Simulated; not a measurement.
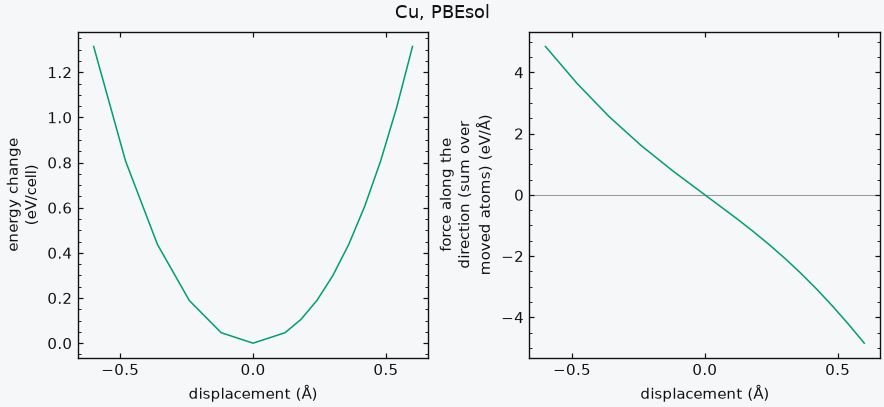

How it was computed, with an electronic-structure code: one atom of a crystal moved along a line, all else fixed, by plane-wave density functional theory with PAW datasets, free energies less that of the undisturbed cell; scalar-relativistic. Level: PBEsol, no spin polarisation.

```json
{"setting": "wave cutoff", "value": "420 eV"}
{"setting": "k mesh", "value": "12×12×12"}
{"setting": "occupations", "value": "Gaussian"}
{"setting": "smearing width", "value": "0.15 eV"}
{"setting": "k shift", "value": "(0, 0, 0) (mesh steps)"}
{"setting": "start", "value": "as given"}
{"setting": "moved atom", "value": "1"}
{"setting": "direction", "value": "(0, 0, -1) (Cartesian unit vector)"}
```

The given structure:
```
CELL_PARAMETERS angstrom
3.61500 0.00000 3.61500
0.00000 -3.61500 3.61500
3.61500 -3.61500 0.00000
ATOMIC_POSITIONS crystal
Cu 0.00000 0.00000 0.50000
Cu 0.00000 0.50000 0.50000
Cu 0.50000 0.00000 0.50000
Cu 0.50000 0.50000 0.50000
Cu 0.00000 0.00000 0.00000
Cu 0.00000 0.50000 0.00000
Cu 0.50000 0.00000 0.00000
Cu 0.50000 0.50000 0.00000
```

Energy change and force along the direction (sum over moved atoms) against displacement for Cu, space group Fm-3m (No. 225).

The points at displacement −0.48, −0.24, 0.12, 0.36 and 0.6 follow from computed ones by symmetry.

The energy rises on both sides of the starting structure, which is therefore the lowest of these points. The energy change is 1.31 eV/cell at displacement −0.60 Å and 1.31 eV/cell at 0.60 Å; the lowest computed point is at displacement 0.00 Å (0.00 eV/cell), in a single well. The force along the direction (sum over moved atoms) falls from 4.85 eV/Å at displacement −0.60 Å to −4.85 eV/Å at 0.60 Å, and changes sign near 0.00 Å. The harmonic force constant k (E = k x²/2 near the start) is 6.39 eV/Å².

Keep in mind: reference crystal is not relaxed.

Cost: 10 of the runs behind this (PBEsol single point; inputs of 8 atoms) took 25 to 81 s of wall time each (median 77 s), on 2 threads of Arm Neoverse V2. Launch command: `dft run input.yaml --threads 2 --pin off --max-ram 5120MiB --backend cpu --events-out ev --progress --plain --runs-dir out`. The hosts were shared with other jobs. The program was a development build.
